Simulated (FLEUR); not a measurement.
# Energy of Be along an even scaling of the cell

System: Be (P6₃/mmc, 2 atoms in the cell).
Method: Kohn-Sham DFT of a periodic cell, PBE, all-electron, no spin polarisation (FLEUR MaX-R8.1 (later development tree)).

The 7 runs differ only in the geometry, by an even scaling of the cell at fixed fractional positions. The structure derives from an entry of the Crystallography Open Database.

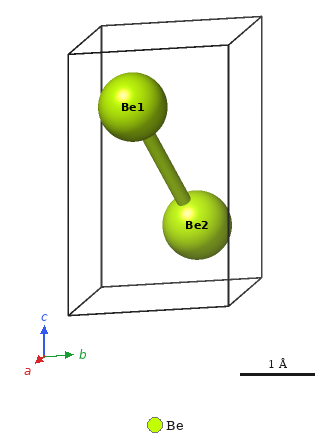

Figure 1. The structure of run 4 (ball-and-stick view of the cell of the calculation, seen slightly off an axis; atoms are numbered from 1 in the order of the input).

## Input of run 4
```
<?xml version="1.0" encoding="UTF-8" standalone="no"?>
<fleurInput fleurInputVersion="0.39">
   <comment>
      Be                                                                                                  
   </comment>
   <calculationSetup>
      <cutoffs Kmax="3.8" Gmax="11.8" GmaxXC="11.8" numbands="0"/>
      <scfLoop itmax="60" minDistance="0.00001" maxIterBroyd="15" imix="Anderson" alpha="0.05" precondParam="0.0" spinf="2.0" sdNocoIR="T"/>
      <coreElectrons ctail="T" frcor="F" kcrel="0" coretail_lmax="0"/>
      <xcFunctional name="pbe" relativisticCorrections="F"/>
      <magnetism jspins="1"/>
      <soc l_soc="F" theta="0.0" phi="0.0" spav="F"/>
      <expertModes spex="0" secvar="F"/>
      <geometryOptimization l_f="T" forcealpha="1.0" forcemix="BFGS" epsdisp="0.0005" epsforce="0.0002"/>
      <ldaU l_linMix="F" mixParam="0.05" spinf="1.0"/>
   </calculationSetup>
   <cell>
      <bzIntegration valenceElectrons="8.0" mode="hist" fermiSmearingEnergy="0.00183747">
         <kPointListSelection listName="default-1"/>
         <!-- k-points included here -->
         <xi:include xmlns:xi="http://www.w3.org/2001/XInclude" href="kpts.xml"> </xi:include>
      </bzIntegration>
      <!-- symmetry operations included here -->
      <xi:include xmlns:xi="http://www.w3.org/2001/XInclude" href="sym.xml"> </xi:include>
      <bulkLattice scale="1.0">
         <bravaisMatrix>
            <row-1>    4.3185911125483791     0.0000000000000000     0.0000000000000000</row-1>
            <row-2>   -2.1592955562741896     3.7400096120839783     0.0000000000000000</row-2>
            <row-3>    0.0000000000000000     0.0000000000000000     6.7731563757913200</row-3>
         </bravaisMatrix>
      </bulkLattice>
   </cell>
   <atomSpecies>
      <species name="Beryllium (Be)" element="Be" atomicNumber="4">
         <mtSphere radius="1.89" gridPoints="645" logIncrement="0.016"/>
         <atomicCutoffs lmax="8" lnonsphr="6"/>
         <electronConfig flipSpins="F">
            <coreConfig></coreConfig>
            <valenceConfig>(1s1/2) (2s1/2)</valenceConfig>
         </electronConfig>
         <energyParameters s="2" p="2" d="3" f="4"/>
         <lo type="SCLO" l="0" n="1" eDeriv="0"/>
         <lo type="SCLO" l="1" n="2" eDeriv="2"/>
         <lo type="SCLO" l="2" n="3" eDeriv="2"/>
      </species>
   </atomSpecies>
   <atomGroups>
      <atomGroup species="Beryllium (Be)">
         <relPos label="                   1">-1.000/3.000 1.000/3.000 -1.000/4.000</relPos>
         <relPos label="                   2">1.000/3.000 -1.000/3.000 1.000/4.000</relPos>
         <force calculate="T" relaxXYZ="TTT"/>
      </atomGroup>
   </atomGroups>
   <output dos="F" band="F" slice="F">
      <checks vchk="F" cdinf="F"/>
      <bandDOS minEnergy="-.5*Htr" maxEnergy="0.5*Htr" sigma="0.015" storeEVData="T"/>
      <vacuumDOS vacdos="F" integ="F" star="F" nstars="0" locx1="0.0" locy1="0.0" locx2="0.0" locy2="0.0" nstm="0" tworkf="0.0"/>
      <unfoldingBand unfoldBand="F" supercellX="1" supercellY="1" supercellZ="1"/>
      <plotting iplot="0" polar="F">
         <plot TwoD="T" vec1="  1.0  0.0  0.0" vec2="  0.0  1.0  0.0" vec3="  0.0  0.0  1.0" zero="  0.0  0.0  0.0" file="plot"/>
      </plotting>
      <chargeDensitySlicing numkpt="0" minEigenval="0.0" maxEigenval="0.0" nnne="0" pallst="F"/>
      <specialOutput eonly="F"/>
      <moessbauerParams electricFieldGradient="T" isomerShift="T" coreHyperfine="T" valenceHyperfine="T"/>
      <magneticCircularDichroism mcd="F" energyLo="-10.0" energyUp="0.0"/>
   </output>
  <!-- We include the file relax.xml here to enable relaxations (see documentation) -->
  <xi:include xmlns:xi="http://www.w3.org/2001/XInclude" href="relax.xml"> <xi:fallback/> </xi:include>
</fleurInput>
```

Command:
```bash
inpgen -f crystal.txt -profile fastHighL; fleur_MPI
```

Run 6 has the same physical settings and fractional positions; its lattice vectors (Å) are:
```
   2.315373    0.000000    0.000000
  -1.157687    2.005172    0.000000
   0.000000    0.000000    3.631366
```

## Results, with one run withheld

```tsv
run	volume per atom (Å³)	free energy per atom, from the lowest run given (meV)
1	7.619	4.40
2	7.781	0.82
3	7.943	0.00
4	8.105	1.71
5	8.268	5.68
6	8.430	?
7	8.592	19.79
```

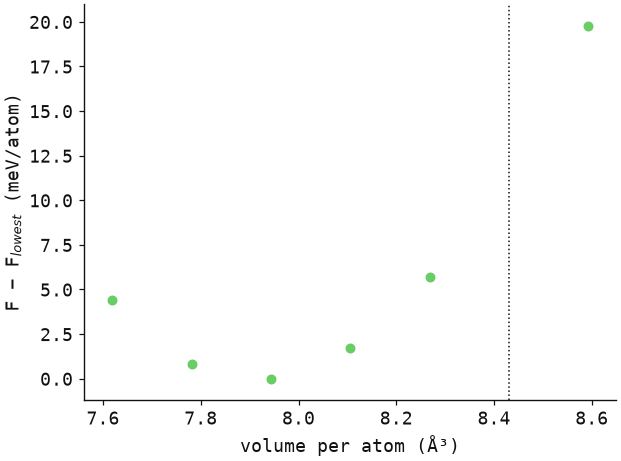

Figure 2. Free energy per atom of the runs given; the dotted line marks run 6.

What should run 6 give?

A cubic polynomial in V^(−2/3) (the Birch–Murnaghan form), fitted to the 6 runs given, misses them by at most 0.02 meV per atom. With x = V^(−2/3) − 0.24915 Å⁻², it reads F = 0.73663 − 580.53 x + 1.0892e+05 x² − 1.3255e+05 x³ (meV per atom). At run 6 it gives 11.78 meV per atom, and the run itself gives 11.77. The fit has its minimum at 7.913 Å³ per atom, where V d²F/dV² gives 123 GPa. Cell shape and fractional positions are held, so this is the stiffness under even scaling; the relaxed bulk modulus wasn't computed.

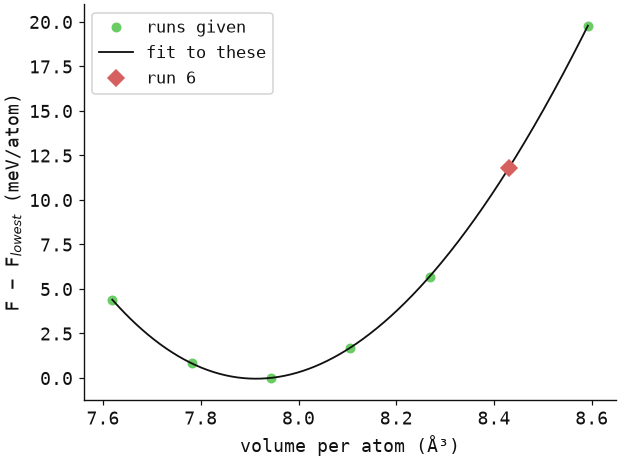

Figure 3. The fit and the withheld run.

## Output (run 6)
```
Welcome to FLEUR        (www.flapw.de)
      MaX-Release 8.1          (www.max-centre.eu)

 ========== k-point set info ==========
 Selected k-point list: default-1
 k-point list type: mesh
 13 x 13 x 8
 Number of k points: 105

 ------------Calculation Setup---------------------------
 Number of MPI-tasks      :            1
 Number of PE/node        :            1
 Number of OMP-threads    :            1
 Most efficient MPI parallelization for:
           1           3           5           7          15          21          35         105
 Additional eigenvalue parallelization possible
 Number of basis functions:          146
 Approximate size of matrices (H+S) per k-point:         0.000 GB
 --------------------------------------------------------
Nuclear radius smaller than smallest radial mesh point for atom type 1 -- skipping its core isomer shift
Nuclear radius smaller than smallest radial mesh point for atom type 1 -- skipping its isomer shift

 Iteration:     1   Distance:       7.86807921 me/bohr^3
Nuclear radius smaller than smallest radial mesh point for atom type 1 -- skipping its core isomer shift
Nuclear radius smaller than smallest radial mesh point for atom type 1 -- skipping its isomer shift

 Iteration:     2   Distance:       7.41695094 me/bohr^3
Nuclear radius smaller than smallest radial mesh point for atom type 1 -- skipping its core isomer shift
Nuclear radius smaller than smallest radial mesh point for atom type 1 -- skipping its isomer shift

 Iteration:     3   Distance:       0.24793834 me/bohr^3
Nuclear radius smaller than smallest radial mesh point for atom type 1 -- skipping its core isomer shift
Nuclear radius smaller than smallest radial mesh point for atom type 1 -- skipping its isomer shift

 Iteration:     4   Distance:       0.08670732 me/bohr^3
Nuclear radius smaller than smallest radial mesh point for atom type 1 -- skipping its core isomer shift
Nuclear radius smaller than smallest radial mesh point for atom type 1 -- skipping its isomer shift

 Iteration:     5   Distance:       0.01540032 me/bohr^3
Nuclear radius smaller than smallest radial mesh point for atom type 1 -- skipping its core isomer shift
Nuclear radius smaller than smallest radial mesh point for atom type 1 -- skipping its isomer shift

 Iteration:     6   Distance:       0.00048725 me/bohr^3
Nuclear radius smaller than smallest radial mesh point for atom type 1 -- skipping its core isomer shift
Nuclear radius smaller than smallest radial mesh point for atom type 1 -- skipping its isomer shift

 Iteration:     7   Distance:       0.00045160 me/bohr^3
Nuclear radius smaller than smallest radial mesh point for atom type 1 -- skipping its core isomer shift
Nuclear radius smaller than smallest radial mesh point for atom type 1 -- skipping its isomer shift

 Iteration:     8   Distance:       0.00001977 me/bohr^3
Nuclear radius smaller than smallest radial mesh point for atom type 1 -- skipping its core isomer shift
Nuclear radius smaller than smallest radial mesh point for atom type 1 -- skipping its isomer shift

 Iteration:     9   Distance:       0.00001032 me/bohr^3
Nuclear radius smaller than smallest radial mesh point for atom type 1 -- skipping its core isomer shift
Nuclear radius smaller than smallest radial mesh point for atom type 1 -- skipping its isomer shift

 Iteration:    10   Distance:       0.00000047 me/bohr^3

 ********************************************************************
 Run finished successfully
 Stop message:
   all done
 ********************************************************************
```

Wall-clock times with 2 atoms in the input: PBE equation of state (5 runs), 5 to 5.5 s each; PBE single point, 10 s. They ran on one thread of Arm Neoverse V2. The times give a sense of scale, and aren't a controlled comparison. The hosts were shared with other jobs, which can slow a run.
